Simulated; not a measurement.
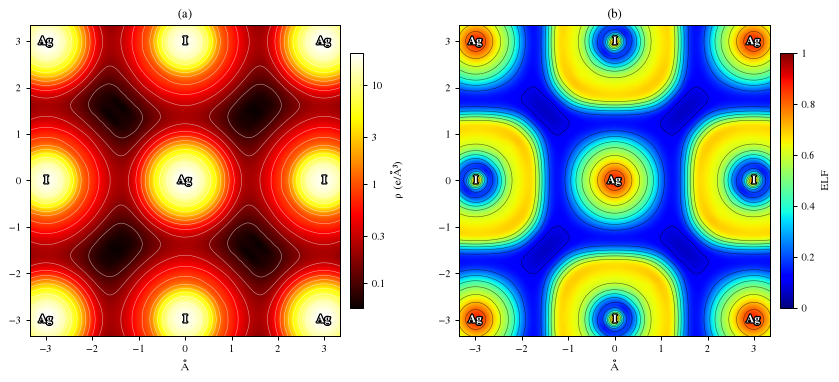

AgI. (a) valence electron density; (b) electron localisation function on the (010) plane of the conventional cell.

Space group Fm-3m; a structure from a database of computed crystals, not necessarily the ambient phase.

All numbers below come from an electronic-structure code, DFT PBEsol, scalar-relativistic, plane waves, PAW.

In a PAW calculation such maps are meaningful between the atoms, not at the nuclei.

The calculation's input:

```
crystal:
  lattice:
    - [0.0, 2.9926280354, 2.9926280354]
    - [2.9926280354, 0.0, 2.9926280354]
    - [2.9926280354, 2.9926280354, 0.0]
  atoms:
    - { symbol: Ag, position: [0.0, 0.0, 0.0] }
    - { symbol: I, position: [0.5, 0.5, 0.5] }
basis:
  ecutwfc: 420
kpoints:
  mp_grid: { grid: [10, 10, 10] }
hamiltonian:
  xc: pbesol
scf:
  occupations: { method: gaussian, width: 0.02 }
output:
  forces: true
  stress: true
  eigenvalues: true
  write_density: true
  write_potential: true
  elf: true
  volumetric_format: npy
relax:
  adjacent_minimum: "off"
  f_tol: 0.005
  max_steps: 80
  cell: { stress_tol: 0.05 }
```

Launched as:

```sh
dft run input.yaml --threads 1 --pin off --max-ram 2048MiB --backend cpu --events-out ev --progress --plain --runs-dir out
```

Below, planes, directions and counts refer to the conventional cell (a = 5.99 Å, b = 5.99 Å, c = 5.99 Å, α = 90.00°, β = 90.00°, γ = 90.00°).

The fields are those of the relaxed geometry.

Read the bonding off the picture.

Answer. The plane passes through Ag and I nuclei. Ag–I (2.99 Å): the density is about 0.24 e/Å³ at the midpoint; the ELF peaks at about 0.65 in the valence shell of I, 1.2 Å from its nucleus, and drops to about 0.15 between the two atoms. Between the atoms the lowest density in this plane is 0.06 e/Å³. The features right at Ag lie inside the PAW spheres, where the map follows smoothed inner orbitals and isn't to be read closely.

Does the calculation make it a metal, or give it a gap?

Answer. It is gapped, with a Kohn–Sham gap of 0.38 eV on the k-point mesh (the band edges may lie off the mesh, which would make the gap smaller).

Run time: the PBEsol cell relaxation behind this (2 atoms in its input) took 6.5 s on one thread of Intel Xeon Platinum 8259CL (Skylake/Cascade Lake), with a peak memory of 0.44 GiB. The host was shared with other jobs. The program was a development build.
